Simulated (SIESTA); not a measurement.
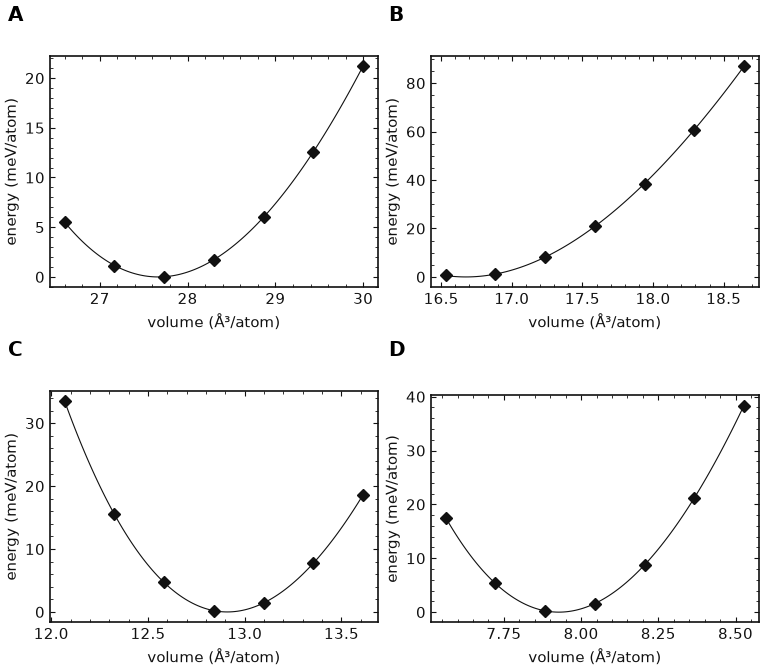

Each panel shows the energy against volume for one of these solids: BaTiO₃, R3m (No. 160); SiO₂, P4_2/mnm (No. 136); SrCl₂, Fm-3m (No. 225); TiAu, P-6m2 (No. 187).

Computed with SIESTA 5.4.2: DFT in numerical atomic orbitals with pseudopotentials, no spin polarisation; energies at scaled volumes of the given cell, shape and fractions fixed, counted from the fit's minimum, third-order Birch-Murnaghan fit. Level: PBEsol.

### Match the panels to the solids.

A is SrCl₂ (energy from 0.03 meV/atom to 21.17 meV/atom, V0 27.67 Å³/atom, B0 40 GPa); B is TiAu (energy from 0.60 meV/atom to 86.90 meV/atom, V0 16.68 Å³/atom, B0 148 GPa); C is BaTiO₃ (energy from 0.20 meV/atom to 33.46 meV/atom, V0 12.91 Å³/atom, B0 173 GPa); D is SiO₂ (energy from 0.26 meV/atom to 38.29 meV/atom, V0 7.928 Å³/atom, B0 307 GPa).

For BaTiO₃, limits of the calculation: mulliken charges of long orbitals; the atomic fractions, and in a volume scan the shape, are frozen while scaling, which makes layered, chain and framework solids too stiff.

For SiO₂, limits of the calculation: mulliken charges of long orbitals; the atomic fractions, and in a volume scan the shape, are frozen while scaling, which makes layered, chain and framework solids too stiff.

For SrCl₂, limits of the calculation: mulliken charges of long orbitals.

For TiAu, limits of the calculation: mulliken charges of long orbitals; short basis over semicore shells; spin-orbit coupling left out, heavy elements; the atomic fractions, and in a volume scan the shape, are frozen while scaling, which makes layered, chain and framework solids too stiff.

Time and hardware: 4 timed runs behind this (PBEsol equation of state; inputs of 2 to 6 atoms) took 6.3 to 40 min of wall time each, on one thread of various AMD EPYC, Arm Neoverse and Intel Xeon processors. The hosts were shared with other jobs, which can slow a run.
